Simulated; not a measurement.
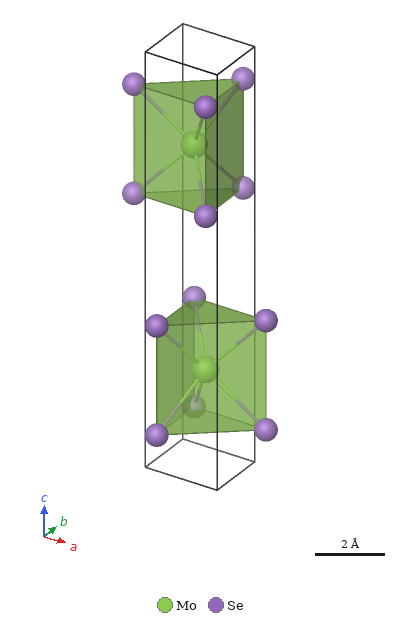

*The input geometry (polyhedral view of the cell of the calculation, seen slightly off an axis; polyhedra are completed across the faces of the cell).*

Run report: MoSe$_{2}$ (charge −6), geometry relaxation (part 1 of 2)

- system: MoSe$_{2}$ (P6₃/mmc, 6 atoms in the cell, total charge −6)
- method: DFT, PBE, dispersion d3bj, plane waves, PAW, no spin polarisation

The structure derives from a Materials Project entry. Some settings of this run were made unusual or wrong on purpose.

### The input
```yaml
crystal:
  lattice:
    - [3.2279232033, 0.0, 0.0]
    - [-1.6139616017, 2.7954634956, 0.0]
    - [0.0, 0.0, 12.5468085937]
  atoms:
    - { symbol: Mo, position: [0.6666666667, 0.3333333333, 0.25] }
    - { symbol: Mo, position: [0.3333333333, 0.6666666667, 0.75] }
    - { symbol: Se, position: [0.3333333333, 0.6666666667, 0.3814291435] }
    - { symbol: Se, position: [0.6666666667, 0.3333333333, 0.8814291435] }
    - { symbol: Se, position: [0.3333333333, 0.6666666667, 0.1185708565] }
    - { symbol: Se, position: [0.6666666667, 0.3333333333, 0.6185708565] }
basis:
  ecutwfc: 420
kpoints:
  mp_grid: { grid: [9, 9, 2] }
hamiltonian:
  xc: pbe
  dispersion: d3bj
scf:
  occupations: { method: gaussian, width: 0.02 }
  max_iter: 50
output:
  forces: true
  eigenvalues: true
  stress: true
relax:
  adjacent_minimum: "off"
  f_tol: 0.008
  max_steps: 40
total_charge: -6
```

Run on 1 thread of Intel Xeon @ 2.50GHz (Skylake/Cascade Lake), 192 GiB of memory available, shared host.

Launch command:
```bash
dft run input.yaml --threads 1 --pin off --max-ram 2560MiB --backend cpu --events-out ev --progress --plain --runs-dir out
```

### Output
```
Warning: output.stress: scf.convergence.dr2_threshold = 6.4e-8 eV (the default of a walk held to its f_tol) is looser than the 6e-10 eV advised for a printed stress (1e-10 eV for each atom of the cell: 6). What an SCF threshold leaves in a stress goes as its square root, and in the free energy as the threshold itself, and one threshold admits the most on a small cell: of the crystals measured, under no hybrid functional and no lock of the moments, on runs that ended without the residual-converged pass, on stresses that held no estimate of that error, the worst erred by over 100 MPa in a component at 1e-7 eV an atom and by under 5 at 1e-10. Every solve of this run answers to scf.convergence.dr2_threshold, and the tensor of one is reported: a single SCF on the reported geometry and on this run's grids (its basis.xc_grid and basis.ecutrho_ratio typed), with scf.convergence.dr2_threshold at 6e-10 eV or tighter, prints it and tightens no other solve. Else set scf.convergence.dr2_threshold to 6e-10 eV or tighter. The threshold is an SCF's pass mark: one that does not reach it within its budget of iterations ends unconverged, or closes short of it on a stop that the run arms, and scf.convergence.dr2_threshold's page says what that costs each kind of run
The last accepted step is kept in [file] (removed where the run ends without a failure and the disk answers)
Engine: dft, x86_64-unknown-linux-gnu
Pseudopotentials: kind: paw
Pseudopotential: Mo, paw, valence charge 14, recommended cutoff 420 eV (normal), Mo.paw
Pseudopotential: Se, paw, valence charge 16, recommended cutoff 420 eV (normal), Se.paw
Functional definition: PBE
  parameter kappa = 0.804
  parameter beta = 0.06672455060314922
  exchange = pbe_x(kappa = kappa, mu = beta*pi^2/3)
  correlation = pbe_c(beta = beta)
Crystal: 6 atoms, lattice volume = 113.217 Å³
Basis set: ecut = 420 eV, 2273 PW (Γ), exchange–correlation on 48×48×180 points (8 copies of the dense FFT grid, shifted against one another)
Bands: 59, of which v1, the nominal top of the filled ones, is band 49 counted from 1 (48 counted from 0)
Symmetry: 24 space group operations
Space group: P63/mmc (ITA 194), of the structure as read, at distance tolerance 4.8e-5 Å
k-points: 24 of 162
Non-local potential: Mo, projectors of the file, l = 0: 3, l = 1: 2, l = 2: 2, l = 3: 1
Non-local potential: Se, projectors of the file, l = 0: 2, l = 1: 2, l = 2: 3, l = 3: 1
PAW form: soft (Blöchl's): semilocal exchange-correlation on the pseudo side does not see the compensation charge
PAW one-centre angular grid: Mo, 590 points (default); XC on 64 Gauss nodes
PAW one-centre angular grid: Se, 590 points (default); XC on 64 Gauss nodes
Initial density: superposition of atomic densities (neutral atoms scaled as one to the charged cell's electrons: chi_scale 0, normalization atom), corrected by the library's trained network
Initial wavefunctions: pseudopotential atomic-orbital guess
Functional: x = pbe(κ = 0.804, μ = 0.2195149727645171), c = pbe(β = 0.06672455060314922)
SCF iter   1: F=—  HF=-31730.196448 eV  |F-HF|=—  |Δ(HF+E_count)|=         —  Δρ=2.15e-1  dr2=9.76e1  ethr=1.77e-3  ⟨swp⟩=6.0  Hψ=4939  notcnv=0
preconditioner: auto → LDOS  [insulator: Δε(μ)=0.046 eV  Ē_g=9.904 eV  σ=0.020 eV  W_gap=0.71  n_scr=40 (ndim 8)  ℏωp=22.6 eV  f_vac=0.027  D(μ)=5.03/eV (n_scr^D=52)  ε∞_Penn≈6.2  β→1.0]
SCF iter   2: F=—  HF=-31705.439433 eV  |F-HF|=—  |Δ(HF+E_count)|=    2.48e1  Δρ=9.28e-2  dr2=1.16e1  ethr=1.77e-3  ⟨swp⟩=4.5  Hψ=4430  notcnv=0  defer=98
preconditioner: auto → Kerker (q_TF=auto, 2.663 Å⁻¹)  [metal: Δε(μ)=0.024 eV  Ē_g=10.581 eV  σ=0.020 eV  W_gap=0.47  n_scr=40 (ndim 8)  ℏωp=22.6 eV  f_vac=0.006  D(μ)=9.35/eV (n_scr^D=92)  β→0.5]
SCF iter   3: F=—  HF=-31700.883502 eV  |F-HF|=—  |Δ(HF+E_count)|=    4.56e0  Δρ=2.61e-2  dr2=7.14e-1  ethr=1.77e-3  ⟨swp⟩=3.5  Hψ=3051  notcnv=0  defer=90
SCF iter   4: F=—  HF=-31700.806124 eV  |F-HF|=—  |Δ(HF+E_count)|=   7.74e-2  Δρ=1.42e-2  dr2=3.78e-1  ethr=7.28e-4  ⟨swp⟩=2.4  Hψ=2840  notcnv=0  defer=98
SCF iter   5: F=—  HF=-31700.803008 eV  |F-HF|=—  |Δ(HF+E_count)|=   3.12e-3  Δρ=4.69e-3  dr2=4.48e-2  ethr=3.85e-4  ⟨swp⟩=2.6  Hψ=1815  notcnv=0  defer=98
SCF iter   6: F=—  HF=-31700.799941 eV  |F-HF|=—  |Δ(HF+E_count)|=   3.07e-3  Δρ=1.32e-3  dr2=3.03e-3  ethr=4.57e-5  ⟨swp⟩=2.9  Hψ=1952  notcnv=0  defer=98
SCF iter   7: F=—  HF=-31700.799738 eV  |F-HF|=—  |Δ(HF+E_count)|=   2.03e-4  Δρ=3.88e-4  dr2=1.26e-4  ethr=3.09e-6  ⟨swp⟩=2.0  Hψ=1659  notcnv=0  defer=98
SCF iter   8: F=—  HF=-31700.799734 eV  |F-HF|=—  |Δ(HF+E_count)|=   4.43e-6  Δρ=1.13e-4  dr2=2.18e-5  ethr=1.29e-7  ⟨swp⟩=2.0  Hψ=2496  notcnv=0  defer=98
SCF iter   9: F=-31700.799731 eV  HF=-31700.799732 eV  |F-HF|=5.22e-7  |Δ(HF+E_count)|=   2.26e-6  Δρ=2.91e-5  dr2=8.75e-7  ethr=1.63e-9  ⟨swp⟩=10.5  Hψ=7446  notcnv=0
SCF 1 converged in 9 iterations: F = -31700.799731 eV  dr2 = 8.75e-7
  greatest PAW one-centre occupation: 1.000 electrons in one spin orbital (limit 2), on the Se atom at site 5 (counted from 0), in its partial waves of l = 2
relax step   1: F+E_penalty+E_count = -31700.79973117 eV  Δ(F+E_penalty+E_count) = +0.000e0 eV  max|allowed force component| = 2.785e0 eV/Å  Δτ_max = 0.0000 Å  (9 SCF iters, dr2 threshold 1.60e-6 eV, accepted)
Initial density: handed on by an earlier stage of this run
Initial wavefunctions: those handed on with the density
SCF iter   1: F=—  HF=-31709.936454 eV  |F-HF|=—  |Δ(HF+E_count)|=         —  Δρ=1.37e-1  dr2=4.27e1  ethr=3.10e-3  ⟨swp⟩=5.5  Hψ=4423  notcnv=0  defer=12
preconditioner: auto → Resta (q_TF=auto, 2.663 Å⁻¹)  ε∞=6.8  [insulator: Δε(μ)=0.071 eV  Ē_g=9.387 eV  σ=0.020 eV  W_gap=0.50  n_scr=40 (ndim 8)  ℏωp=22.6 eV  f_vac=0.000  D(μ)=16.89/eV (n_scr^D=278)  ε∞_Penn≈6.8]
SCF iter   2: F=—  HF=-31703.322565 eV  |F-HF|=—  |Δ(HF+E_count)|=    6.61e0  Δρ=6.23e-2  dr2=8.34e0  ethr=3.10e-3  ⟨swp⟩=3.0  Hψ=3029  notcnv=0  defer=101
SCF iter   3: F=—  HF=-31701.902178 eV  |F-HF|=—  |Δ(HF+E_count)|=    1.42e0  Δρ=6.71e-3  dr2=6.82e-2  ethr=3.10e-3  ⟨swp⟩=3.0  Hψ=2725  notcnv=0  defer=101
SCF iter   4: F=—  HF=-31701.945505 eV  |F-HF|=—  |Δ(HF+E_count)|=   4.33e-2  Δρ=2.62e-3  dr2=5.46e-3  ethr=6.96e-5  ⟨swp⟩=3.1  Hψ=2960  notcnv=0  defer=99
SCF iter   5: F=—  HF=-31701.942043 eV  |F-HF|=—  |Δ(HF+E_count)|=   3.46e-3  Δρ=4.43e-4  dr2=3.17e-4  ethr=5.57e-6  ⟨swp⟩=2.0  Hψ=2593  notcnv=0  defer=99
SCF iter   6: F=—  HF=-31701.942028 eV  |F-HF|=—  |Δ(HF+E_count)|=   1.50e-5  Δρ=1.65e-4  dr2=4.93e-5  ethr=1.02e-7  ⟨swp⟩=9.0  Hψ=6778  notcnv=0
SCF iter   7: F=-31701.942027 eV  HF=-31701.942029 eV  |F-HF|=1.85e-6  |Δ(HF+E_count)|=   1.51e-6  Δρ=7.49e-5  dr2=4.46e-6  ethr=5.03e-8  ⟨swp⟩=5.7  Hψ=4992  notcnv=0
SCF 2 converged in 7 iterations: F = -31701.942027 eV  dr2 = 4.46e-6
relax step   2: F+E_penalty+E_count = -31701.94202716 eV  Δ(F+E_penalty+E_count) = -1.142e0 eV  max|allowed force component| = 9.963e-2 eV/Å  Δτ_max = 0.1950 Å  (7 SCF iters, dr2 threshold 1.00e-4 eV, accepted)
SCF iter   1: F=—  HF=-31701.963373 eV  |F-HF|=—  |Δ(HF+E_count)|=         —  Δρ=7.09e-3  dr2=1.06e-1  ethr=1.02e-3  ⟨swp⟩=2.1  Hψ=1975  notcnv=0  defer=104
preconditioner: auto → Kerker (q_TF=auto, 2.663 Å⁻¹)  [metal: Δε(μ)=0.003 eV  Ē_g=9.450 eV  σ=0.020 eV  W_gap=0.07  n_scr=40 (ndim 8)  ℏωp=22.6 eV  f_vac=0.000  D(μ)=16.23/eV (n_scr^D=266)]
SCF iter   2: F=—  HF=-31701.949323 eV  |F-HF|=—  |Δ(HF+E_count)|=   1.41e-2  Δρ=3.60e-3  dr2=3.60e-2  ethr=1.09e-4  ⟨swp⟩=2.0  Hψ=1754  notcnv=0  defer=104
SCF iter   3: F=—  HF=-31701.943583 eV  |F-HF|=—  |Δ(HF+E_count)|=   5.74e-3  Δρ=6.10e-4  dr2=1.21e-3  ethr=3.67e-5  ⟨swp⟩=2.1  Hψ=1851  notcnv=0  defer=104
SCF iter   4: F=—  HF=-31701.943512 eV  |F-HF|=—  |Δ(HF+E_count)|=   7.15e-5  Δρ=3.22e-4  dr2=1.31e-4  ethr=1.23e-6  ⟨swp⟩=2.4  Hψ=2022  notcnv=0  defer=104
SCF iter   5: F=—  HF=-31701.943458 eV  |F-HF|=—  |Δ(HF+E_count)|=   5.35e-5  Δρ=6.88e-5  dr2=2.14e-5  ethr=1.34e-7  ⟨swp⟩=2.0  Hψ=2435  notcnv=0  defer=104
SCF iter   6: F=—  HF=-31701.943459 eV  |F-HF|=—  |Δ(HF+E_count)|=   8.29e-7  Δρ=4.18e-5  dr2=2.44e-6  ethr=2.19e-8  ⟨swp⟩=2.0  Hψ=2440  notcnv=0  defer=104
SCF iter   7: F=-31701.943458 eV  HF=-31701.943458 eV  |F-HF|=6.56e-8  |Δ(HF+E_count)|=   7.61e-7  Δρ=1.21e-5  dr2=1.92e-7  ethr=6.33e-10  ⟨swp⟩=9.5  Hψ=6293  notcnv=0
SCF 3 converged in 7 iterations: F = -31701.943458 eV  dr2 = 1.92e-7
relax step   3: F+E_penalty+E_count = -31701.94345815 eV  Δ(F+E_penalty+E_count) = -1.431e-3 eV  max|allowed force component| = 2.527e-2 eV/Å  Δτ_max = 0.0095 Å  (7 SCF iters, dr2 threshold 6.20e-7 eV, accepted)
SCF iter   1: F=—  HF=-31701.944380 eV  |F-HF|=—  |Δ(HF+E_count)|=         —  Δρ=1.44e-3  dr2=4.24e-3  ethr=4.53e-5  ⟨swp⟩=2.0  Hψ=1978  notcnv=0  defer=99
preconditioner: auto → Kerker (q_TF=auto, 2.663 Å⁻¹)  [metal: Δε(μ)=0.017 eV  Ē_g=9.467 eV  σ=0.020 eV  W_gap=0.44  n_scr=40 (ndim 8)  ℏωp=22.6 eV  f_vac=0.000  D(μ)=12.26/eV (n_scr^D=160)]
SCF iter   2: F=—  HF=-31701.943801 eV  |F-HF|=—  |Δ(HF+E_count)|=   5.78e-4  Δρ=7.33e-4  dr2=1.50e-3  ethr=4.33e-6  ⟨swp⟩=1.7  Hψ=1673  notcnv=0  defer=99
SCF iter   3: F=—  HF=-31701.943559 eV  |F-HF|=—  |Δ(HF+E_count)|=   2.43e-4  Δρ=1.24e-4  dr2=4.07e-5  ethr=1.53e-6  ⟨swp⟩=2.0  Hψ=1843  notcnv=0  defer=99
SCF iter   4: F=—  HF=-31701.943553 eV  |F-HF|=—  |Δ(HF+E_count)|=   5.34e-6  Δρ=4.66e-5  dr2=4.40e-6  ethr=4.15e-8  ⟨swp⟩=2.7  Hψ=2336  notcnv=0  defer=99
SCF iter   5: F=—  HF=-31701.943552 eV  |F-HF|=—  |Δ(HF+E_count)|=   1.46e-6  Δρ=1.42e-5  dr2=1.03e-6  ethr=4.49e-9  ⟨swp⟩=2.0  Hψ=2439  notcnv=0  defer=99
SCF iter   6: F=-31701.943552 eV  HF=-31701.943552 eV  |F-HF|=4.42e-8  |Δ(HF+E_count)|=   1.96e-8  Δρ=6.96e-6  dr2=5.34e-8  ethr=6.53e-11  ⟨swp⟩=6.4  Hψ=6037  notcnv=0
SCF 4 converged in 6 iterations: F = -31701.943552 eV  dr2 = 5.34e-8
relax step   4: F+E_penalty+E_count = -31701.94355192 eV  Δ(F+E_penalty+E_count) = -9.376e-5 eV  max|allowed force component| = 8.791e-4 eV/Å  Δτ_max = 0.0019 Å  (6 SCF iters, accepted)
```

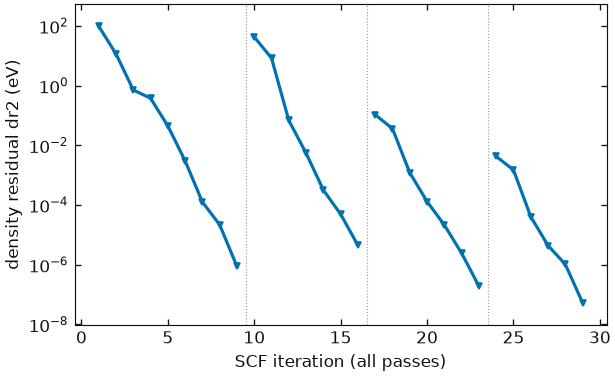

*Convergence of the self-consistent field: density residual dr2 against the SCF iteration. The dotted lines part the SCF passes of the relaxation: geometry steps, rejected trials and re-solves on a re-selected basis.*

The passes take 9, 7, 7 and 6 iterations.

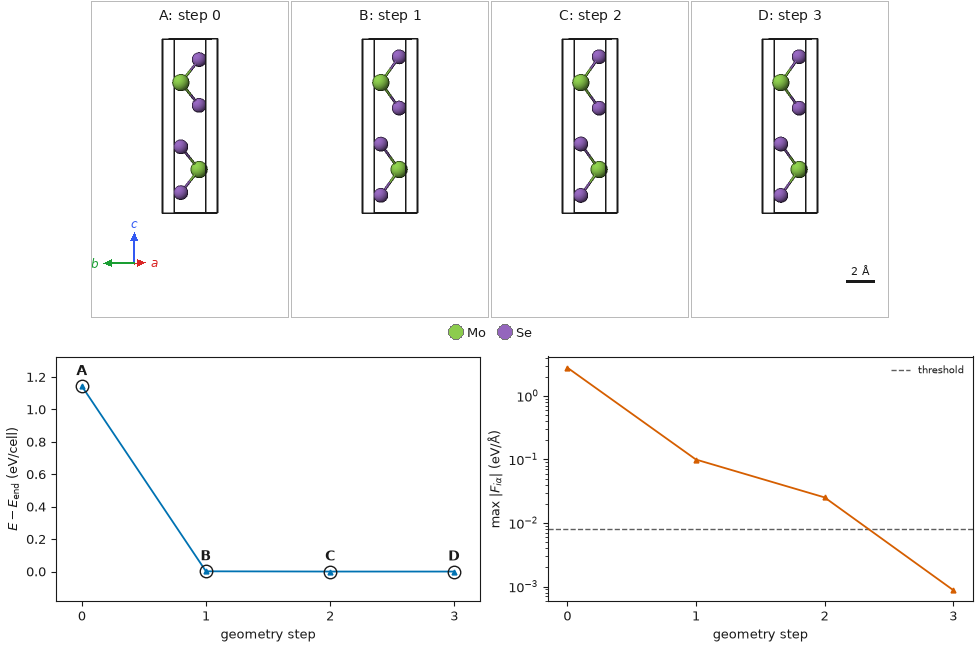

*Frames of the relaxation (ball-and-stick view of the cell of the calculation, seen at an oblique angle) above the curves, on which the letters mark them (the first geometry is step 0 here and step 1 in the log).*

The run behind this (6 atoms in its input) needed 55 s of wall time on one thread of Intel Xeon Platinum 8259CL (Skylake/Cascade Lake). The machine was shared with other jobs. The program was a development build.
